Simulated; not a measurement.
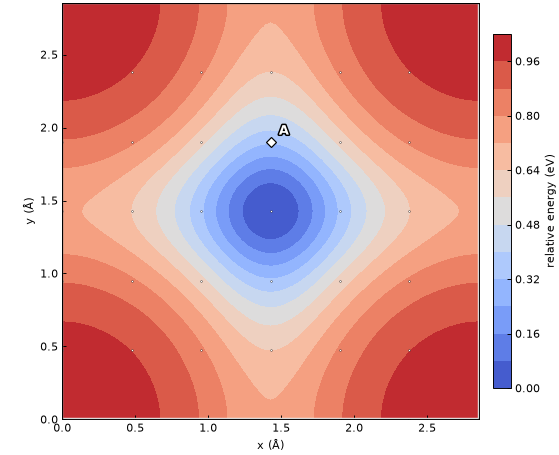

Ga on a W(100) slab cut from the Fm-3m phase, its upper half relaxed before the scan (12 atoms of substrate and one adsorbate in a 2 × 2 cell). Ga is moved over the surface cell; relaxed at each place: the height of the adsorbate's atoms; substrate rigid; the origin of the map has the adsorbate above W9. Places are given modulo a cell vector. The map is drawn in real space over the plane of the surface. The grid has 6 × 6 points; 10 points were computed and 26 follow by symmetry. Places are given in fractions of the 1 × 1 surface cell. All energies are given in eV relative to the lowest grid point. Computed with DFT PBE, scalar-relativistic, plane waves, PAW. Settings: cutoff 420 eV, k-mesh 5×5×1, gaussian smearing 0.1 eV, no spin polarisation.

The picture shows filled contours, dots at the grid points, the outline of one cell of the plane, the point A. Between grid points the surface is interpolated.

Question: Which way does the force act at A, and how strong is it?

Answer: A, at (3/6, 4/6) of the cell vectors, is not a stationary point. The computed force is 0.89 eV/Å in the plane, pointing down in the picture (components 0.00 and −0.89 eV/Å).

PAW datasets: the set soft_1.

Timing: the run behind this (13 atoms in its input) took 15 min (wall time) on 4 threads of Arm Neoverse N1. Command: `dft run input.yaml --threads 4 --pin off --max-ram 12288MiB --backend cpu --events-out ev --progress --plain --runs-dir out`. The host was shared, and the program was a development build.
